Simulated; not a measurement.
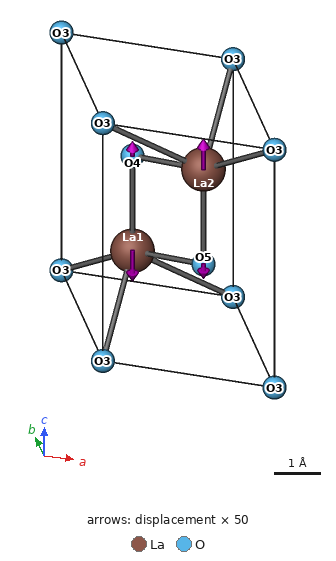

A relaxation of a crystal of La2O3 (set up in P-3m1). The starting structure is drawn; purple arrows show the displacements (the part carried along by the change of the cell is left out), 50 times their true length.

A ball-and-stick model of the cell of the calculation, seen from a free direction.

The run lets cell and atoms move.

Method: Kohn-Sham DFT of a periodic cell, PBEsol with D3(BJ)-ATM, built-in PAW.

Input file:
```yaml
crystal:
  lattice:
    - [3.930777878, 0.0, 0.0]
    - [-1.965388939, 3.404153499, 0.0]
    - [0.0, 0.0, 6.11195352]
  atoms:
    - { symbol: La, position: [0.3333333333, 0.6666666667, 0.24623568] }
    - { symbol: La, position: [0.6666666667, 0.3333333333, 0.75376432] }
    - { symbol: O, position: [0.0, 0.0, 0.0] }
    - { symbol: O, position: [0.3333333333, 0.6666666667, 0.64589065] }
    - { symbol: O, position: [0.6666666667, 0.3333333333, 0.35410935] }
hamiltonian:
  xc: pbesol
  pseudopotentials: { kind: paw }
  dispersion: d3bjatm
kpoints:
  mp_grid: { grid: [8, 8, 5] }
scf:
  occupations: { method: fermi_dirac, width: 0.05 }
output:
  forces: true
  stress: true
  eigenvalues: true
relax:
  f_tol: 0.01
  max_steps: 40
  cell: { stress_tol: 0.05 }
```

Run as
```bash
dft run input.yaml --threads 2 --pin off --max-ram 5632MiB --backend cpu --events-out ev --progress --plain --runs-dir out
```

Question: Atoms of which element are displaced furthest, and by how much?

Answer: Lanthanum: up to 0.016 Å, against 0.008 Å for oxygen.

Question: What happened in the run?

Answer: The largest moves relative to the cell, 0.016 Å, are those of La1 and La2. La2 goes along +c. Largest moves by element: La 0.016 Å, O 0.008 Å. The volume changes by −4.5 %, with a = b 3.931 → 3.892 Å (−1.0 %), c 6.112 → 5.952 Å (−2.6 %). Among the contacts that change: La1–O3 2.723 → 2.674 Å, La1–O4 2.443 → 2.403 Å, La1–O5 2.363 → 2.339 Å. The space group stays P-3m1 (No. 164). After 6 accepted moves (9 points after the start) the energy has fallen by 12.7 meV per atom. Largest force component: 0.092 eV/Å at the start, 0.00052 eV/Å at the end. The pressure goes from −5.49 to −0.01 GPa. The line search rejected the trial step at point 1 of the run, counted from 0. The SCF was repeated twice at an unchanged geometry on a basis and grid sized afresh for the cell, which shifted the energy by 1.6 meV per atom at most. At step 1 the optimiser overshot: the energy rose above the start, and later steps came back.

Timing: the run behind this (5 atoms in its input) took 27 s on 2 threads of Arm Neoverse V2, with a peak memory of 0.41 GiB. The host was shared, and the program was a development build.
